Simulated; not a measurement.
# Calculations on Zn₂₄O₂₃

**1. Relaxation**

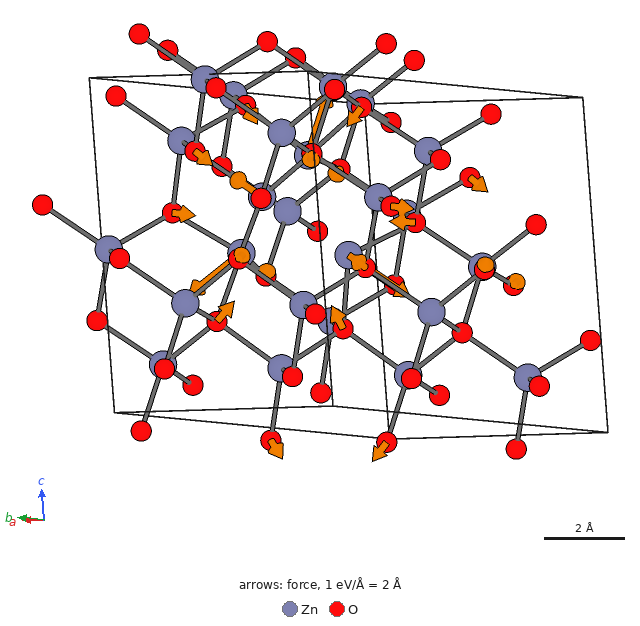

Starting geometry of a defect cell of composition Zn$_{24}$O$_{23}$ (cell charge +1) with the computed forces as orange arrows. A ball-and-stick model of the cell of the calculation (origin shifted), seen from a free direction.

Case: O vacancy (site b), charge +1, atoms relaxed at the host's cell.

These are results of DFT PBE, scalar-relativistic, plane waves, PAW, not measurements. Settings: plane-wave cutoff 420 eV; k-point mesh 2 × 2 × 2; occupations gaussian; smearing width 0.01 eV; mesh shifted by (0.5, 0.5, 0.5); collinear spin; atoms relaxed in a fixed cell; force threshold 0.025 eV/Å; at most 45 steps.

**What follows when this structure is relaxed?**

It isn't relaxed: the largest force vector, on Zn atoms, is 1.00 eV/Å. The final displacements follow the starting forces only in part (cosine between the two patterns 0.73). The atom that moves furthest is a Zn atom (0.35 Å along [−1 −1 −1]). By element the largest moves are Zn 0.35 Å, O 0.05 Å. The lattice vectors keep their values. Some distances before and after: O–Zn 2.026 → 1.953 Å, O–Zn 2.018 → 1.992 Å, O–Zn 2.000 → 1.985 Å, O–Zn 2.019 → 2.032 Å. Bond angles that change, for instance: Zn–O–Zn 114.4° → 104.0°, Zn–O–Zn 116.2° → 106.5°, O–Zn–O 104.9° → 114.0°. The energy falls by 0.562 eV per cell of the calculation in 4 geometry steps. Largest force component: 0.96 eV/Å at the start, 0.0064 eV/Å at the end. The run took 3.5 min on 4 threads of Arm Neoverse V2 (shared host), peak memory 3 GiB.

Limits of the set-up: the periodic images lie only 8.4 Å apart, so the values are limited by the cell's size; the cell is charged, on a uniform background, and energies carry no finite-size correction.

**2. Relaxation**

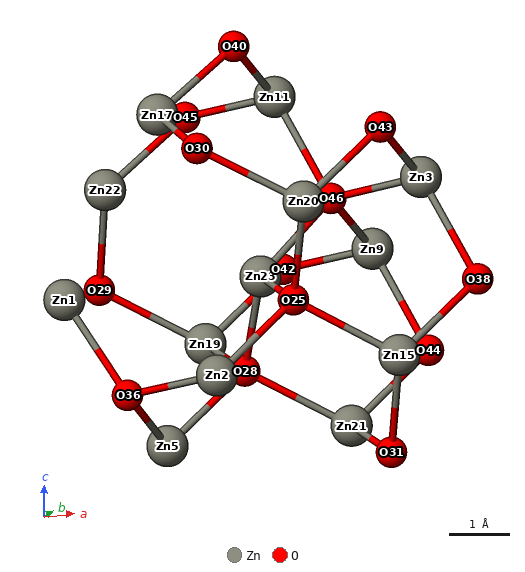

This is the input geometry for a relaxation of a defect cell of composition Zn24O23 (cell charge +2). Style: ball-and-stick. Shown: the atoms within 4.2 Å of the atom that moves most (axes of the cell of the calculation (origin shifted)), slightly off an axis.

Case: O vacancy (site b), charge +2, atoms relaxed at the host's cell.

Method: DFT PBE, scalar-relativistic, plane waves, PAW.

(plane-wave cutoff 420 eV; k-point mesh 2 × 2 × 2; occupations gaussian; smearing width 0.01 eV; mesh shifted by (0.5, 0.5, 0.5); no spin polarisation; atoms relaxed in a fixed cell; force threshold 0.025 eV/Å; at most 45 steps)

```
CELL_PARAMETERS angstrom
-3.27939 5.68007 5.29323
-3.27939 -5.68007 5.29323
6.55878 0.00000 5.29323
ATOMIC_POSITIONS crystal
Zn 0.32327 0.65661 0.48994
Zn 0.66725 0.49884 0.33283
Zn 0.00015 0.83240 0.66865
Zn 0.16551 0.49950 0.83392
Zn 0.49907 0.83532 0.16682
Zn 0.16617 0.00059 0.33217
Zn 0.50198 0.33349 0.66573
Zn 0.83507 0.66685 0.00075
Zn 0.83409 0.16841 0.50019
Zn 0.33352 0.16742 0.00174
Zn 0.66636 0.99969 0.83303
Zn 0.00035 0.33368 0.16701
Zn 0.33329 0.49868 0.16569
Zn 0.66846 0.33248 0.00105
Zn 0.99902 0.66662 0.33201
Zn 0.16534 0.33236 0.49995
Zn 0.50308 0.65888 0.84651
Zn 0.16678 0.83444 0.00159
Zn 0.50111 0.16825 0.33345
Zn 0.83492 0.50011 0.66778
Zn 0.83438 0.00179 0.16582
Zn 0.32555 0.01317 0.66975
Zn 0.67984 0.83642 0.49221
Zn 0.99915 0.16772 0.83512
O 0.79151 0.62659 0.46096
O 0.12737 0.95889 0.79296
O 0.29326 0.62762 0.95818
O 0.62556 0.95963 0.29403
O 0.29429 0.12484 0.45992
O 0.62629 0.46070 0.79222
O 0.95963 0.79409 0.12703
O 0.96037 0.29296 0.62743
O 0.46076 0.29370 0.12630
O 0.79230 0.12563 0.95897
O 0.12752 0.46086 0.29419
O 0.46042 0.62761 0.29348
O 0.79354 0.46033 0.12639
O 0.12681 0.79375 0.46094
O 0.29427 0.46015 0.62708
O 0.62590 0.79297 0.95916
O 0.29323 0.96035 0.12664
O 0.62701 0.29331 0.45989
O 0.95998 0.62656 0.79368
O 0.95973 0.12687 0.29367
O 0.45964 0.12583 0.79257
O 0.79249 0.95923 0.62631
O 0.12700 0.29306 0.96020
```

> What does the optimiser find from here?

Over 4 geometry steps the energy falls by 0.612 eV per cell of the calculation. Largest force component: 0.98 eV/Å at the start, 0.0027 eV/Å at the end. The largest moves, 0.31 Å, are those of Zn17, Zn22 and Zn23. Zn23 goes roughly along [3 1 −2]. By element the largest moves are Zn 0.31 Å, O 0.03 Å. The cell doesn't change. Some distances before and after: Zn17–O30 1.953 → 1.908 Å, Zn17–O40 1.960 → 1.916 Å, Zn1–O36 1.952 → 1.921 Å, Zn15–O38 2.032 → 2.050 Å. Among the angles between lasting bonds that change: Zn15–O25–Zn23 106.5° → 96.8°, Zn21–O28–Zn23 106.8° → 98.2°, Zn11–O46–Zn23 112.3° → 119.8°.

The end point in the same view:

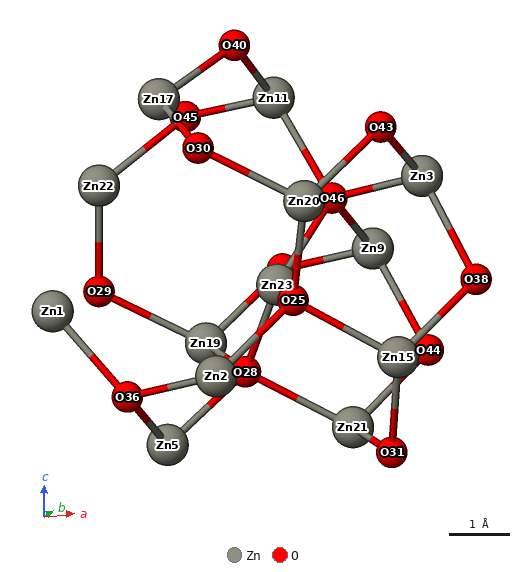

Limits of the set-up: the periodic images lie only 8.4 Å apart, so the values are limited by the cell's size; the cell is charged, on a uniform background, and energies carry no finite-size correction.

**3. Defect**

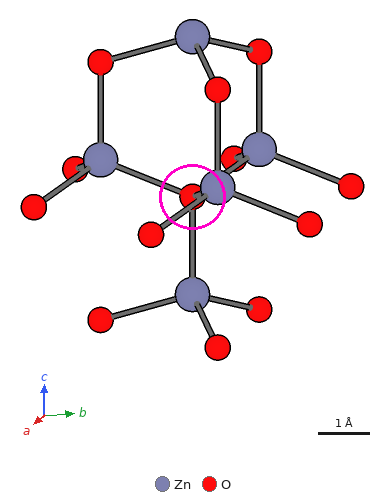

Perfect ZnO. Style: ball-and-stick. Shown: the atoms within 3.3 Å of one point, slightly off an axis.

The calculation used DFT PBE, scalar-relativistic, plane waves, PAW. Settings: plane-wave cutoff 420 eV; k-point mesh 2 × 2 × 2; occupations gaussian; smearing width 0.01 eV; mesh shifted by (0.5, 0.5, 0.5); collinear spin. The cell is small and the k-mesh coarse, so the numbers are rough. A uniform background neutralises the charged cell. The axes drawn are those of the host's conventional cell.

An oxygen atom is taken out (a vacancy) at the ringed place, in charge state +1. The supercell has 48 sites, and the atoms are relaxed at the host's cell.

Q: How do the neighbours respond?

A: Around the empty O site the host had 4 Zn at 2.00 to 2.01 Å; after relaxation the nearest atoms are 4 Zn at 2.12 to 2.17 Å. Of the host's atoms, a zinc atom moves furthest from its site, by 0.17 Å. The cell's net moment is 1.00 μB.

The relaxed defect, seen from the same direction:

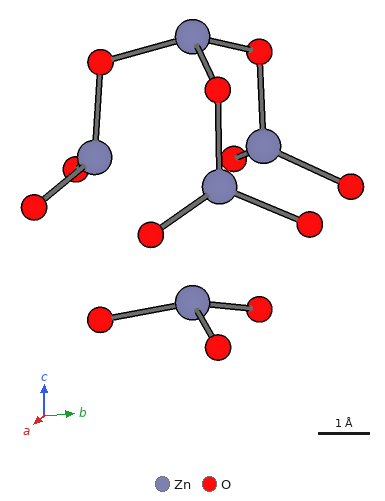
